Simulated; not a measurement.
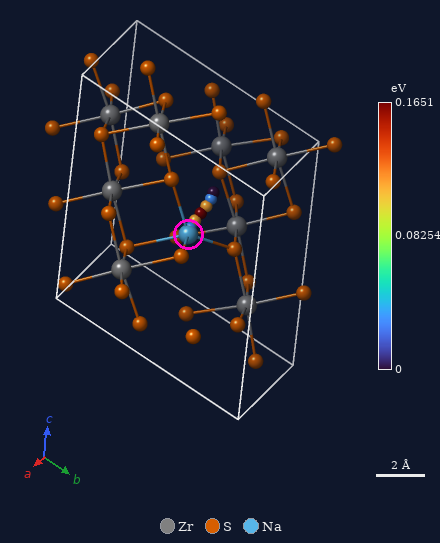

A search for the minimum-energy path of a defect cell of composition NaZr8S16 (cell charge +1) (25 atoms in the cell) by the nudged elastic band. Images are numbered from 0 (start) to 6 (end). The start is drawn whole; smaller spheres mark the moving atoms (Na) in the later images, joined by lines and coloured by the energy of the image relative to the start. The picture is a ball-and-stick view of the reduced simulation cell (origin moved), seen slightly off an axis. The moving atom is ringed, with any periodic copies. Lengths and directions refer to the drawn axes. Bonds to atoms that aren't drawn are left out.

Method: DFT PBE, scalar-relativistic, plane waves, PAW. Settings: plane-wave cutoff 420 eV; k-point mesh 2 × 2 × 2; Gaussian smearing 0.02 eV; 5 movable images; climbing image.

Question: What moves, how far, and at what cost in energy?

Answer: The Na atom travels furthest, 2.10 Å from end to end, roughly along [0 1 2], on a straight line. At the highest image its nearest neighbour (S) is 2.50 Å away, against 2.54 Å at the start, and the surrounding atoms stand up to 0.12 Å off the mean of their end positions. The barrier is about 0.165 eV in both directions, with image 3 at the top; the ends have the same energy. The band converged in 7 iterations. The largest component of the band force went from 0.81 to 0.02 eV/Å. The climbing image converged on the top of the path. Its curvatures weren't checked.

Limits of the set-up: the cell is charged, on a uniform background, and energies carry no finite-size correction.

Cost: 11 min on 4 threads of Arm Neoverse V1, with other jobs on the host, peak memory 3.3 GiB.
